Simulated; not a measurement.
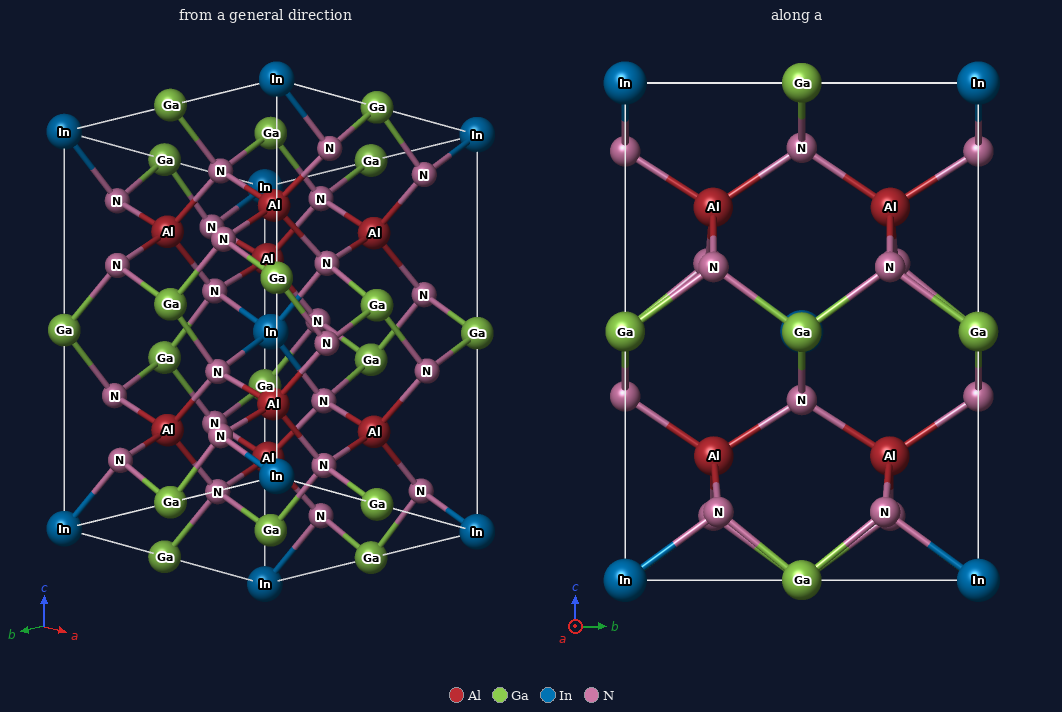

Ball-and-stick drawing of the structure, looking from a general direction and along the a axis. Atoms at the boundary of the conventional unit cell (the box) are drawn once for each face, edge or corner they touch.

Cell dimensions are a = 6.318 Å, b = 6.318 Å, c = 8.894 Å, α = 90.00°, β = 90.00°, γ = 90.00°.

The composition is Al₄InGa₃N₈.

Question: What kind of lattice is this?

Answer: Body-centred tetragonal.

Question: Which atoms are bonded to Al?

Answer: Four N in a tetrahedral arrangement at about 1.9 Å.

Question: How do the bonded atoms link up through the crystal?

Answer: The bonds build a three-dimensional framework.

The structure was taken from a structure listed in the Materials Project, with elements exchanged, so it need not be a known form of the compound. Relaxation method: DFT LDA, scalar-relativistic, plane waves, PAW.

Cost: the LDA cell relaxation behind this (16 atoms in its input) took 2 min on 2 threads of AMD EPYC 7R43 (Zen 3), with a peak memory of 0.69 GiB. The host was shared with other jobs. The program was a development build.
